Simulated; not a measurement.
Run report: Ba₈F₁₅, nudged elastic band (part 3 of 3)

Ba₈F₁₅ (defect cell, 23 atoms in the cell); DFT with PBE, PAW plane waves, no spin polarisation; cutoff 420 eV, 2×2×2 k-mesh, Fermi–Dirac smearing of 0.05 eV. The structure derives from an entry of the Crystallography Open Database.

Geometry of the input (Å; fractional positions):
```
0.0000  6.2609  6.2609
6.2609  0.0000  6.2609
6.2609  6.2609  0.0000
Ba 0.0058  0.0014  -0.0001
F  0.3757  0.3794  0.3698
Ba -0.0000  -0.0015  0.4987
F  0.1226  0.1194  0.6290
F  0.3787  0.3694  0.8772
Ba 0.0038  0.5030  -0.0018
F  0.1274  0.6239  0.1228
F  0.3768  0.8790  0.3727
Ba -0.0041  0.4995  0.4981
F  0.1227  0.6234  0.6288
F  0.3714  0.8763  0.8749
Ba 0.5036  -0.0003  0.0023
F  0.6290  0.1219  0.1218
F  0.8767  0.3746  0.3755
Ba 0.4991  -0.0043  0.5020
F  0.6229  0.1223  0.6275
F  0.8763  0.3692  0.8778
Ba 0.5023  0.4995  0.0028
F  0.6226  0.6250  0.1240
F  0.8734  0.8699  0.3761
Ba 0.4987  0.4993  0.5036
F  0.6259  0.6210  0.6247
F  0.8792  0.8761  0.8712
```

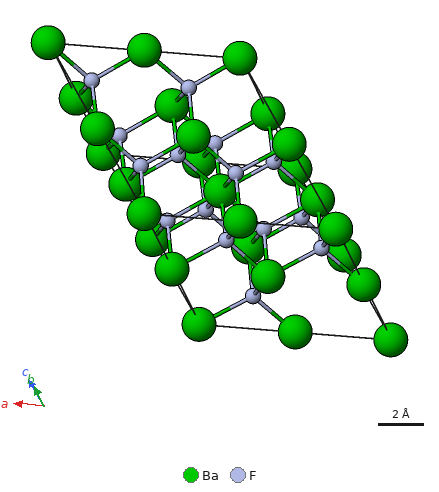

The structure as given in the input (ball-and-stick view of the cell of the calculation, seen at an oblique angle).

Output, continued:
```
  k-point 2: bands = ["-20.3338", "-20.3269", "-20.2468", "-20.2467", "-20.1422", "-20.1025", "-20.0508", "-19.9277", "-16.7688", "-16.7660", "-16.3912", "-16.3817", "-16.3658", "-16.3648", "-16.3166", "-16.2918", "-16.2852", "-16.2736", "-16.2729", "-16.2676", "-16.2102", "-16.2026", "-16.2014", "-5.6805", "-5.6609", "-5.5738", "-5.5473", "-5.5349", "-5.5236", "-5.5094", "-5.5026", "-5.4834", "-5.4704", "-5.4345", "-5.4082", "-5.3774", "-5.3695", "-5.3169", "-5.3161", "-5.2735", "-5.2661", "-5.2387", "-5.2172", "-5.2000", "-5.1270", "-5.1076", "-4.9426", "1.4724", "1.4818", "1.5165", "1.5301", "1.5885", "1.5937", "1.6479", "1.6500", "1.6848", "1.7003", "1.7504", "1.7822", "1.8661", "1.9023", "1.9292", "1.9735", "1.9925", "2.0307", "2.0417", "2.0646", "2.0715", "2.0732", "2.0798", "2.1436", "2.2164", "2.2854", "2.3357", "2.3732", "2.3806", "2.4387", "2.4573", "2.4854", "2.4971", "2.5107", "2.5280", "2.5407", "2.5468", "2.5511", "2.5566", "2.5808", "2.5910", "2.5943", "2.5993", "2.6172", "2.7971", "9.3372", "9.7596", "10.0649", "10.0735", "10.2481", "10.2670", "10.4749", "10.7332", "10.9531", "11.3243", "11.5905", "11.6865", "11.7839", "11.8318", "11.9950", "12.0617", "12.0720", "12.1002", "12.2074", "12.2814", "12.2891", "12.2999", "12.3041", "12.3638"]
  k-point 7: bands = ["-20.3287", "-20.3235", "-20.2504", "-20.2504", "-20.1278", "-20.1251", "-19.9922", "-19.9835", "-16.7701", "-16.7268", "-16.3895", "-16.3779", "-16.3639", "-16.3600", "-16.3429", "-16.2968", "-16.2798", "-16.2776", "-16.2737", "-16.2461", "-16.2422", "-16.2237", "-16.1862", "-5.7209", "-5.5872", "-5.5826", "-5.5791", "-5.5590", "-5.5290", "-5.5212", "-5.4992", "-5.4866", "-5.4763", "-5.4566", "-5.4022", "-5.3996", "-5.3765", "-5.3674", "-5.2960", "-5.2840", "-5.2774", "-5.2640", "-5.1930", "-5.1486", "-5.1398", "-5.0805", "-4.8169", "1.2996", "1.5019", "1.5184", "1.5334", "1.5527", "1.5979", "1.6175", "1.6496", "1.6604", "1.7032", "1.7366", "1.8470", "1.8875", "1.9123", "1.9253", "1.9339", "1.9886", "2.0075", "2.0125", "2.0168", "2.0444", "2.0695", "2.0865", "2.2367", "2.2986", "2.3118", "2.3797", "2.3917", "2.4111", "2.4222", "2.4470", "2.4975", "2.4980", "2.5168", "2.5189", "2.5229", "2.5447", "2.5566", "2.5637", "2.5686", "2.5871", "2.5892", "2.6088", "2.6191", "2.8020", "9.2850", "9.5872", "9.9536", "10.1252", "10.1809", "10.3250", "10.5127", "10.7487", "11.0660", "11.2767", "11.7241", "11.7487", "11.8498", "11.8823", "11.9118", "11.9765", "12.1012", "12.1212", "12.1217", "12.2338", "12.2840", "12.3120", "12.3462", "12.5871"]
this run last wrote the band of iteration 6 to [file]
--- NEB band (7 images, 6 band iterations, 460 SCF iterations, 87 more in tests of the images' electronic states and relaxations of end points) ---
  forward barrier  = 0.965302 eV
  backward barrier = 0.965304 eV
  lagrangian_above_aufbau_ev (what the smearing adds, to first order; not taken off the barriers): saddle image -0.030402 eV, end points -0.036338 and -0.036334 eV
  climbing image's point = of an order that was not read
  energies are F+E_penalty+E_count in eV, relative to image 0
  image     s (Å)  Δ vs image 0  max|band force component| (eV/Å)
      0    0.0000      0.000000                                 —
      1    0.5333      0.189936                          1.066e-2
      2    1.0668      0.644278                          2.368e-2
  *   3    1.6003      0.965302                          4.190e-2
      4    2.1337      0.644439                          2.369e-2
      5    2.6669      0.190230                          1.078e-2
      6    3.2000     -0.000002                                 —
  climbing-image geometry (image 3):
  cell:  # Å, volume = 490.8512 Å³
    - [0.0, 6.260946, 6.260946]
    - [6.260946, 0.0, 6.260946]
    - [6.260946, 6.260946, 0.0]
  atoms:
    - { symbol: Ba, position: [0.0006961095182185764, -0.0011861463117819738, -0.019678982679549616] }
    - { symbol: F, position: [0.378514563234809, 0.3766451895167828, 0.37242666212123315] }
    - { symbol: Ba, position: [0.0006927917007488063, -0.0011866314661960872, 0.5201793267741702] }
    - { symbol: F, position: [0.13418512868519822, 0.13230322071240158, 0.6167566160225725] }
    - { symbol: F, position: [0.3719253349249765, 0.3700351771552606, 0.8790188466589759] }
    - { symbol: Ba, position: [-0.0048237193667906575, 0.4991146474640031, 0.0028595525820244716] }
    - { symbol: F, position: [0.12477580040079489, 0.6237785866038992, 0.12448449015782054] }
    - { symbol: F, position: [0.37573662246099393, 0.8747313205805352, 0.37600230756162734] }
    - { symbol: Ba, position: [0.006206425733486676, 0.4985207186470944, 0.4976398313775176] }
    - { symbol: F, position: [0.12476686304713847, 0.6237855605990649, 0.6269684957172871] }
    - { symbol: F, position: [0.37572891448155266, 0.8747408544316032, 0.873536456261402] }
    - { symbol: Ba, position: [0.500989384044082, -0.006702048991850035, 0.0028616468738380807] }
    - { symbol: F, position: [0.6256594694294086, 0.12289395299864375, 0.12449316398919402] }
    - { symbol: F, position: [0.8766122871052269, 0.3738579224533707, 0.37600796062627206] }
    - { symbol: Ba, position: [0.5003985209287998, 0.0043271395454893, 0.49764061812020394] }
    - { symbol: F, position: [0.6256662136013957, 0.12288617825031278, 0.626960213739546] }
    - { symbol: F, position: [0.876622564107114, 0.3738499598437671, 0.8735285941787563] }
    - { symbol: Ba, position: [0.5006951307103888, 0.4988143817863092, -0.0007896879829673575] }
    - { symbol: F, position: [0.6228693338885314, 0.6209813481078936, 0.12807359424574083] }
    - { symbol: F, position: [1.000702004650075, 0.998810319373818, 0.2502474450351292] }
    - { symbol: Ba, position: [0.5006935275364104, 0.4988149758916472, 0.5012896909704412] }
    - { symbol: F, position: [0.6294593439875423, 0.627585207083082, 0.6214859263824177] }
    - { symbol: F, position: [0.8671988301898991, 0.8653286207248502, 0.883742306266345] }
```

The last band as extended XYZ (Å, eV, eV/Å):
```
23
Lattice="0.0000 6.2609 6.2609 6.2609 0.0000 6.2609 6.2609 6.2609 0.0000" Properties=species:S:1:pos:R:3:forces:R:3 image=0 energy=-59767.09237
Ba   -0.0259   -0.0141   -0.0229    0.0002   0.0001   0.0002
F     4.6896    4.7010    4.6924   -0.0001   0.0002  -0.0001
Ba    3.1439    3.1554   -0.0231   -0.0003  -0.0001   0.0005
F     4.6892    4.7010    1.5544    0.0002   0.0001   0.0000
F     7.8198    7.8317    4.6783    0.0002  -0.0001  -0.0016
Ba    3.1439   -0.0142    3.1469   -0.0005   0.0003  -0.0004
F     4.6893    1.5633    4.6925    0.0002  -0.0003  -0.0001
F     7.8198    4.6870    7.8229    0.0001  -0.0018  -0.0002
Ba    6.2521    3.1384    3.1296    0.0008  -0.0005  -0.0006
F     7.8275    4.7011    4.6924    0.0001   0.0001   0.0001
F    10.9648    7.8316    7.8230    0.0014   0.0001  -0.0001
Ba   -0.0258    3.1556    3.1469    0.0002  -0.0005  -0.0004
F     1.5517    4.7012    4.6925   -0.0003  -0.0001   0.0000
F     4.6756    7.8315    7.8229   -0.0020   0.0001  -0.0001
Ba    3.1268    6.2638    3.1297   -0.0005   0.0007  -0.0006
F     4.6893    7.8389    4.6924    0.0002   0.0004   0.0001
F     7.8197   10.9763    7.8230    0.0002   0.0015  -0.0001
Ba    3.1268    3.1385    6.2552   -0.0007  -0.0008   0.0005
F     4.6893    4.7011    7.8303    0.0002   0.0001   0.0003
F     7.8197    7.8316   10.9672    0.0003   0.0000   0.0020
Ba    6.2522    6.2638    6.2551    0.0005   0.0006   0.0006
F     7.8201    7.8316    7.8227   -0.0001   0.0000   0.0002
F    10.9506   10.9621   10.9534   -0.0002  -0.0001  -0.0002
23
Lattice="0.0000 6.2609 6.2609 6.2609 0.0000 6.2609 6.2609 6.2609 0.0000" Properties=species:S:1:pos:R:3:forces:R:3 image=2 energy=-59766.44809
Ba   -0.1127   -0.1009    0.0281    0.0199   0.0198   0.1020
F     4.6898    4.7014    4.7086   -0.0001   0.0000   0.0055
Ba    3.2312    3.2429    0.0281   -0.0199  -0.0199   0.1021
F     4.6897    4.7014    1.6818    0.0001   0.0000   0.0489
F     7.8201    7.8319    4.6875    0.0001   0.0000   0.1144
Ba    3.1371   -0.0069    3.0924   -0.0081   0.0080   0.0262
F     4.7027    1.5531    4.6693    0.0353  -0.0055  -0.0039
F     7.8316    4.7360    7.8139   -0.0048   0.0414   0.0079
Ba    6.2352    3.1559    3.1636   -0.0030   0.0030   0.0683
F     7.8381    4.6884    4.6693    0.0054  -0.0352  -0.0039
F    10.9162    7.8205    7.8139   -0.0415   0.0049   0.0079
Ba   -0.0186    3.1488    3.0924    0.0080  -0.0080   0.0262
F     1.5414    4.7145    4.6693   -0.0055   0.0353  -0.0039
F     4.7243    7.8434    7.8139    0.0414  -0.0049   0.0079
Ba    3.1442    6.2469    3.1636    0.0030  -0.0030   0.0682
F     4.6767    7.8498    4.6693   -0.0352   0.0055  -0.0039
F     7.8087   10.9278    7.8140    0.0050  -0.0415   0.0079
Ba    3.1162    3.1280    6.2405   -0.0040  -0.0040   0.0110
F     4.6897    4.7014    7.7724    0.0001   0.0000   0.0183
F     7.8201    7.8320   11.9904    0.0000   0.0001  -0.8550
Ba    6.2632    6.2749    6.2405    0.0039   0.0039   0.0110
F     7.8202    7.8319    7.9198    0.0000   0.0000   0.1253
F    10.9507   10.9624   10.8820    0.0000   0.0000   0.1118
23
Lattice="0.0000 6.2609 6.2609 6.2609 0.0000 6.2609 6.2609 6.2609 0.0000" Properties=species:S:1:pos:R:3:forces:R:3 image=4 energy=-59766.44793
Ba   -0.1124   -0.1006   -0.0342    0.0197   0.0196  -0.1021
F     4.6900    4.7018    4.7434    0.0000   0.0000  -0.0184
Ba    3.2314    3.2432   -0.0342   -0.0196  -0.0197  -0.1020
F     4.6899    4.7018    1.6337    0.0000   0.0000  -0.1117
F     7.8204    7.8323    4.5959    0.0001   0.0000  -0.1254
Ba    3.1445   -0.0137    3.0912    0.0030  -0.0031  -0.0682
F     4.6554    1.5598    4.7019   -0.0414   0.0050  -0.0081
F     7.8382    4.6888    7.8464    0.0056  -0.0353   0.0041
Ba    6.2426    3.1492    3.1624    0.0080  -0.0080  -0.0262
F     7.8320    4.7363    4.7019   -0.0050   0.0415  -0.0081
F    10.9639    7.8144    7.8464    0.0353  -0.0055   0.0041
Ba   -0.0255    3.1563    3.0912   -0.0031   0.0031  -0.0682
F     1.5481    4.6673    4.7019    0.0049  -0.0415  -0.0081
F     4.6770    7.8501    7.8464   -0.0354   0.0055   0.0041
Ba    3.1373    6.2544    3.1624   -0.0080   0.0080  -0.0263
F     4.7244    7.8437    4.7019    0.0416  -0.0049  -0.0081
F     7.8026   10.9757    7.8465   -0.0054   0.0354   0.0040
Ba    3.1165    3.1283    6.2753   -0.0039  -0.0039  -0.0110
F     4.6899    4.7018    7.8071    0.0001   0.0000  -0.0053
F     7.8204    7.8323   13.0470    0.0000   0.0000   0.8550
Ba    6.2635    6.2753    6.2753    0.0039   0.0039  -0.0110
F     7.8205    7.8323    7.8282    0.0000   0.0000  -0.1142
F    10.9510   10.9627   10.8339   -0.0001   0.0000  -0.0488
23
Lattice="0.0000 6.2609 6.2609 6.2609 0.0000 6.2609 6.2609 6.2609 0.0000" Properties=species:S:1:pos:R:3:forces:R:3 image=6 energy=-59767.09237
Ba   -0.0251   -0.0131    0.0168    0.0003   0.0000  -0.0006
F     4.6903    4.7020    4.6856    0.0000   0.0002  -0.0008
Ba    3.1446    3.1565    0.0168   -0.0002  -0.0003  -0.0005
F     4.6901    4.7021    1.5623    0.0002   0.0000   0.0002
F     7.8205    7.8326    4.6928    0.0003  -0.0001   0.0002
Ba    3.1275    0.0040    3.1252    0.0000  -0.0003  -0.0003
F     4.7045    1.5716    4.6929    0.0010   0.0001   0.0000
F     7.8278    4.7021    7.8234    0.0008   0.0000   0.0000
Ba    6.2359    3.1565    3.1079    0.0002  -0.0005   0.0006
F     7.8208    4.6877    4.6929   -0.0001  -0.0007   0.0000
F    10.9513    7.8254    7.8234   -0.0001  -0.0007   0.0000
Ba   -0.0080    3.1394    3.1253   -0.0003   0.0001  -0.0005
F     1.5599    4.7166    4.6929   -0.0001   0.0007   0.0001
F     4.6903    7.8397    7.8234   -0.0001   0.0009  -0.0001
Ba    3.1446    6.2477    3.1080   -0.0006   0.0003   0.0005
F     4.6756    7.8325    4.6929   -0.0004   0.0002   0.0000
F     7.8134   10.9631    7.8234   -0.0007   0.0000  -0.0001
Ba    3.1275    3.1394    6.2606    0.0001   0.0002   0.0000
F     4.6901    4.7021    7.8233    0.0002   0.0001   0.0001
F     7.8208    7.8326   14.0697   -0.0002   0.0000  -0.0005
Ba    6.2530    6.2648    6.2606   -0.0005  -0.0002   0.0001
F     7.8207    7.8325    7.8376    0.0001   0.0001   0.0010
F    10.9513   10.9631   10.9611    0.0000  -0.0001   0.0007
```

The run behind this (23 atoms in its input) took 11 min of wall time on 4 threads of Arm Neoverse V1, with a peak memory of 3.1 GiB. The command was `dft run input.yaml --threads 4 --pin off --max-ram 8192MiB --backend cpu --events-out ev --progress --plain --runs-dir out`. The host was shared, so the time is rough. The program was a development build.
